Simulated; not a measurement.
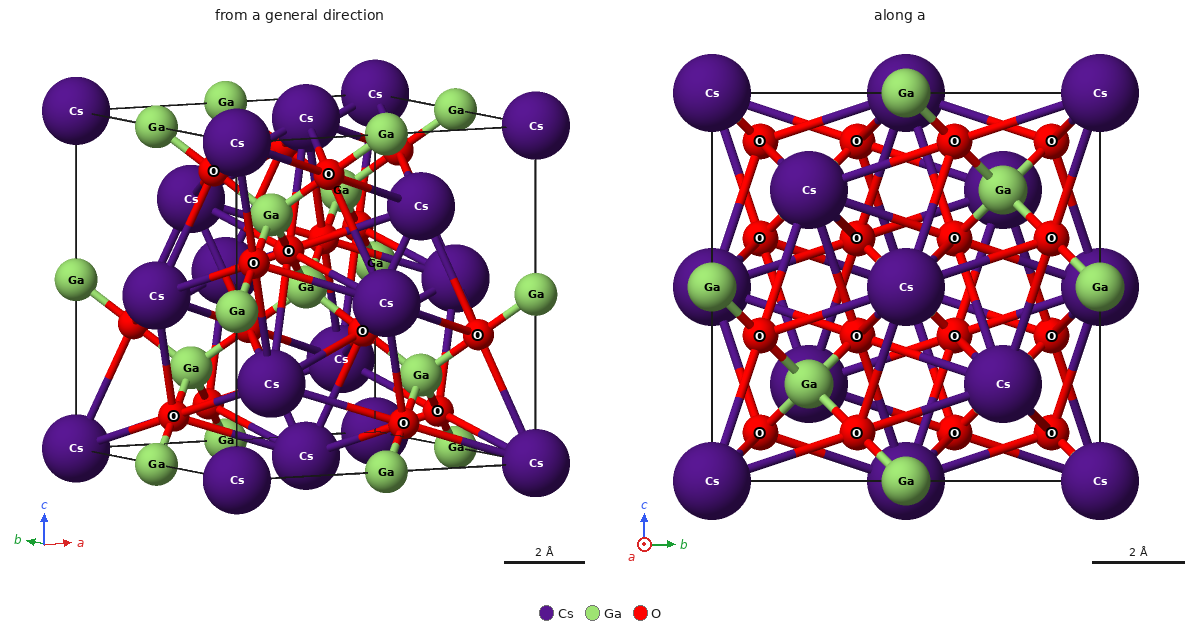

Structure drawing (ball-and-stick), viewed from a general direction and along the a axis. Thin lines show the conventional unit cell, with boundary atoms drawn in all their periodic places.

Sticks join Cs–O up to 4.03 Å, Ga–O up to 2.32 Å (cut-off distances).

The composition is CsGaO2.

What is the coordination of Ga?

Four O in a tetrahedral arrangement at about 1.8 Å.

In how many dimensions do the bonds extend?

The bonds build a three-dimensional framework.

It goes back to a structure listed in the Materials Project. Earlier steps of the study may have refined or changed the cell and positions. An electronic-structure calculation with the program was run on it.

A run of the PBE single point behind this (8 atoms in its input) took 2.2 s of wall time on 4 threads of Arm Neoverse N1. The host was shared, so the time is rough. The program was a development build.
